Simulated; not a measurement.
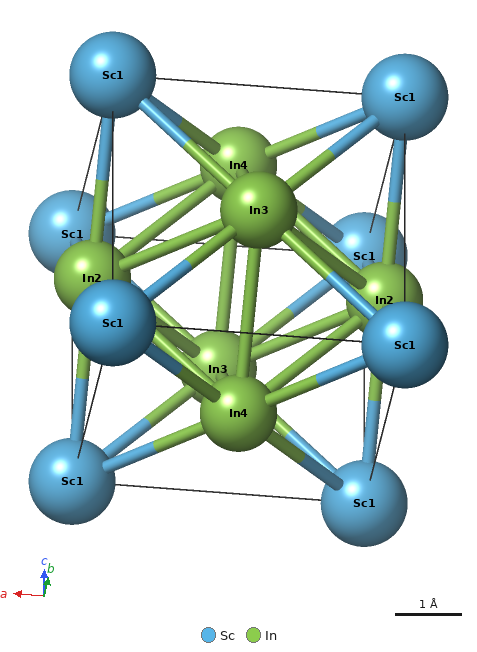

Reference structure: crystalline ScIn3 (set up in Pm-3m). Style: ball-and-stick. Shown: the cell of the calculation, from a free direction.

Method: DFT r2SCAN, scalar-relativistic, plane waves, PAW. Settings: plane-wave cutoff 500 eV; k-point mesh 10 × 10 × 10; occupations gaussian; smearing width 0.1 eV; no spin polarisation.

Change: The crystal is put under a hydrostatic pressure of 30 GPa. Cell and atoms are relaxed at that pressure.

Input
```yaml
crystal:
  lattice:
    - [4.1457186927, 0.0, 0.0]
    - [0.0, 4.1457186927, 0.0]
    - [0.0, 0.0, 4.1457186927]
  atoms:
    - { symbol: Sc, position: [0.0, 0.0, 0.0] }
    - { symbol: In, position: [0.0, 0.5, 0.5] }
    - { symbol: In, position: [0.5, 0.0, 0.5] }
    - { symbol: In, position: [0.5, 0.5, 0.0] }
basis:
  ecutwfc: 500
kpoints:
  mp_grid: { grid: [10, 10, 10] }
hamiltonian:
  xc: r2scan
scf:
  occupations: { method: gaussian, width: 0.1 }
output:
  forces: true
  stress: true
  eigenvalues: true
relax:
  adjacent_minimum: "off"
  f_tol: 0.008
  max_steps: 50
  cell: { stress_tol: 0.08, p_target: 30.0 }
```

Launched with:
```bash
dft run input.yaml --threads 1 --pin off --max-ram 2560MiB --backend cpu --events-out ev --progress --plain --runs-dir out
```

Predict the response.

It costs 374 meV per atom. Pressure: 0.0 GPa before, 30.0 GPa after. Both are metals. The volume changes by −22.6 %, with a = b = c 4.493 → 4.125 Å (−8.2 %). No atom moves by more than 0.005 Å relative to the cell. Some distances before and after: In–Sc 3.177 → 2.917 Å, In–In 3.177 → 2.917 Å. The space group stays Pm-3m (No. 221).

Drawn alike, the variant:

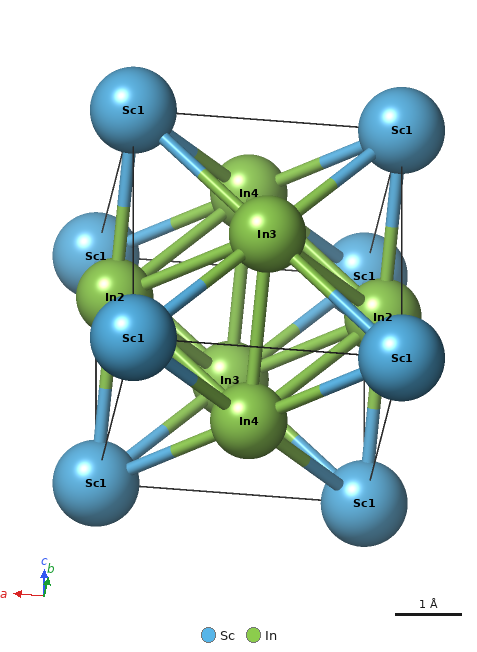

Time and hardware: two of the runs behind this (inputs of 4 atoms) needed 80 s of wall time each, on one thread of Arm Neoverse V1 or Arm Neoverse V2. Among them: r2SCAN cell relaxation, 80 s. The hosts were shared with other jobs. The program was a development build.
